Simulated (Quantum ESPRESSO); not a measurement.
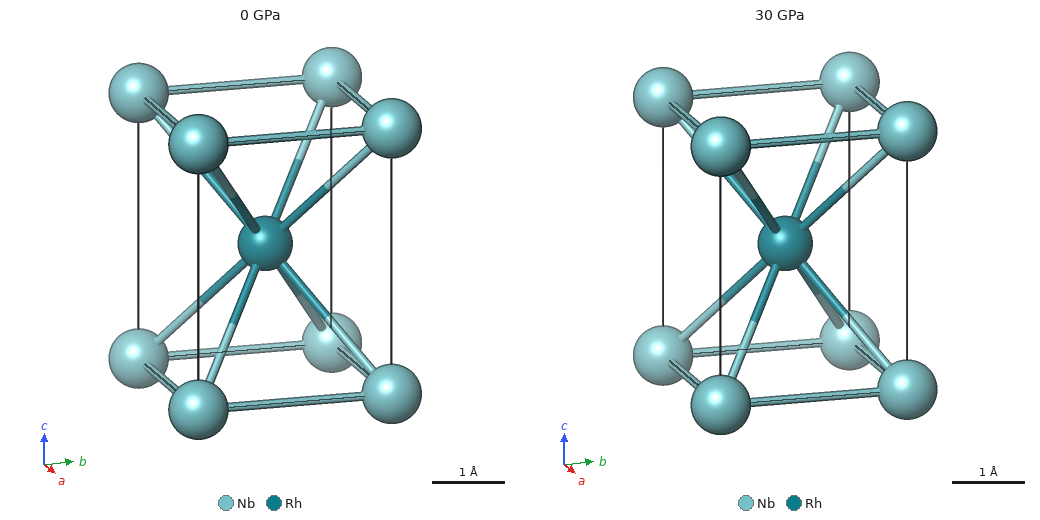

NbRh, CuAu (L1₀) type, space group P4/mmm (No. 123), relaxed (cell and atoms) under a series of hydrostatic pressures; the conventional cell is drawn at the lowest and the highest, to one scale (sticks follow a distance rule). The start was a structure as deposited in the Crystallography Open Database.

Alike in all runs: Quantum ESPRESSO 7.5; functional PBEsol; potentials GBRV 1.5 PBEsol; cutoff 707 eV; k mesh 9 × 9 × 7 on the run's cell of 2 atoms; occupations fermi-dirac, width 0.05 eV; no spin polarisation; no spin-orbit coupling.

| pressure (GPa) | volume (Å³/atom) | a (Å) | c (Å) |
| --- | --- | --- | --- |
| 0.0 | 15.291 | 2.822 | 3.841 |
| 2.0 | ? | ? | ? |
| 5.0 | 14.994 | 2.802 | 3.820 |
| 10.0 | 14.725 | 2.784 | 3.801 |
| 19.9 | 14.254 | 2.751 | 3.767 |
| 29.9 | 13.850 | 2.723 | 3.737 |

Question: What equation of state do the given rows imply, and what volume does it predict for the missing row?

Answer: The fit gives V0 = 15.29 Å³/atom, B0 = 244 GPa and B0′ = 4.3, which puts the volume at 2.0 GPa at 15.17 Å³/atom. The run gave volume 15.169 Å³/atom; a 2.813 Å; c 3.833 Å.

Question: Which axis yields most up to 30 GPa?

Answer: The a axis: a −3.5 %, c −2.7 %, against −9.4 % in volume.

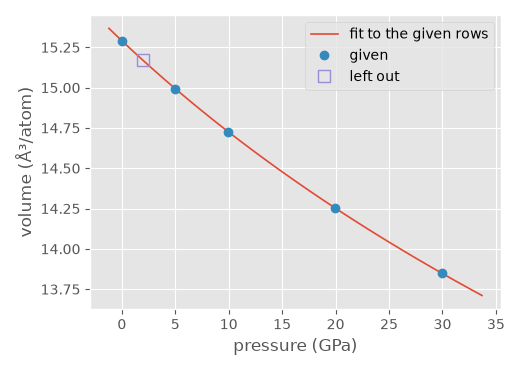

Volume against pressure, with the fit. The structure was kept in its own symmetry, so a change to another phase within this range wouldn't be seen.

Cost: 6 timed runs behind this (PBEsol cell relaxation; inputs of 2 atoms) took 77 s to 1.7 min of wall time each (median 89 s), on 2 MPI ranks of Arm Neoverse V1. Launch command: `OMP_NUM_THREADS=1 mpirun -n 2 pw.x -nk 2 -in pw.in > pw.out`. The hosts were shared, so the times are rough.
